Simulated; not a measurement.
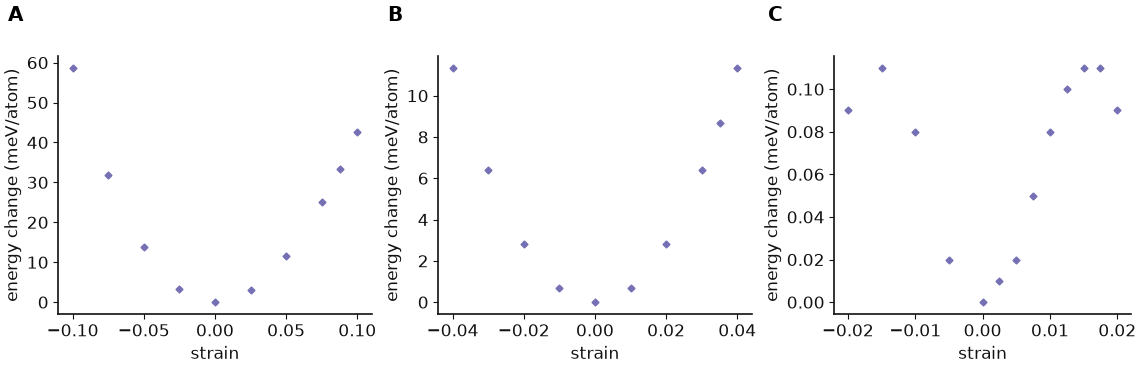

Each panel shows the energy change against strain for one of these solids: Cu₃Sn, Fm-3m (No. 225), 13.9 Å³/atom, strain pattern [1, -1, 0, 0, 0, 0]; HfN, P6_3/mmc (No. 194), 11.4 Å³/atom, strain pattern [0, 0, 0, 0, 0, 1]; Ti, Im-3m (No. 229), 16.5 Å³/atom, strain pattern [1, 0, 0, 0, 0, 0].

Computed with an electronic-structure code: homogeneous strain of a crystal along one Voigt pattern with engineering shear, fractional coordinates fixed, by plane-wave density functional theory with PAW datasets, free energies less that of the undisturbed cell, pressure positive in compression; scalar-relativistic. Level: PBEsol, no spin polarisation.

Q: Match the panels to the solids.

A: A is Ti (energy change from 0.00 meV/atom to 58.70 meV/atom); B is HfN (energy change from 0.00 meV/atom to 11.35 meV/atom); C is Cu₃Sn (energy change from 0.00 meV/atom to 0.11 meV/atom).

Cost: 25 of the runs behind this (PBEsol single point) took 2.8 to 99 s of wall time each (median 23 s), on 1 to 2 threads of various AMD EPYC and Intel Xeon processors. The hosts were shared, so the times are rough. The program was a development build.
